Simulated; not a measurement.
Given this structure:

```cif
data_structure
_symmetry_space_group_name_H-M 'P 1'
_symmetry_Int_Tables_number 1
_cell_length_a 3.8177
_cell_length_b 3.8177
_cell_length_c 3.8177
_cell_angle_alpha 90.000
_cell_angle_beta 90.000
_cell_angle_gamma 90.000
_cell_volume 55.64
loop_
_atom_site_label
_atom_site_type_symbol
_atom_site_fract_x
_atom_site_fract_y
_atom_site_fract_z
_atom_site_occupancy
Cu1 Cu 0.00000 0.50000 0.50000 1
Cu2 Cu 0.50000 0.00000 0.50000 1
Cu3 Cu 0.50000 0.50000 0.00000 1
Au1 Au 0.00000 0.00000 0.00000 1
```

Characterise the structure given above.

The formula is Cu₃Au. It belongs to space group Pm-3m (No. 221) and has a primitive cubic lattice. The structure is of the kind named Cu₃Au (L1₂) type. The cell comprises 1 formula unit: 3 Cu, 1 Au. Cu bonds to eight Cu and four Au in a cuboctahedral arrangement (2.70 Å to Cu, 2.70 Å to Au). The coordination shell of Au holds twelve Cu in a cuboctahedral arrangement at 2.70 Å. The bonds build a three-dimensional framework.

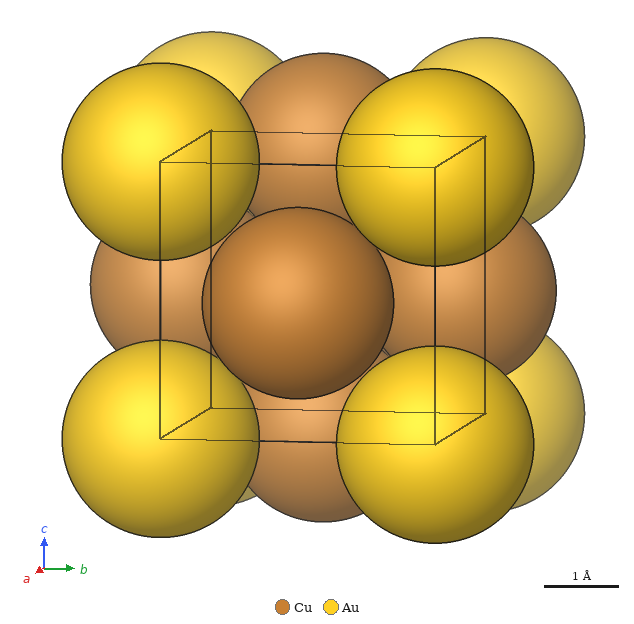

The figure gives a space-filling picture of the atoms, viewed slightly off an axis. The box is the conventional unit cell; atoms on or close to its faces, edges and corners are drawn wherever they repeat. Colours: copper orange, gold yellow.

Source of the structure: a structure based on an entry of the Crystallography Open Database. The cell was then strained or its atoms displaced on purpose. An electronic-structure calculation with the program was run on it.

The PBE single point behind this (4 atoms in its input) took 8.8 s on one thread of Arm Neoverse V2, with a peak memory of 0.43 GiB. Launch command: `dft run input.yaml --threads 1 --pin off --max-ram 2560MiB --backend cpu --events-out ev --progress --plain --runs-dir out`. The host was shared, and the program was a development build.
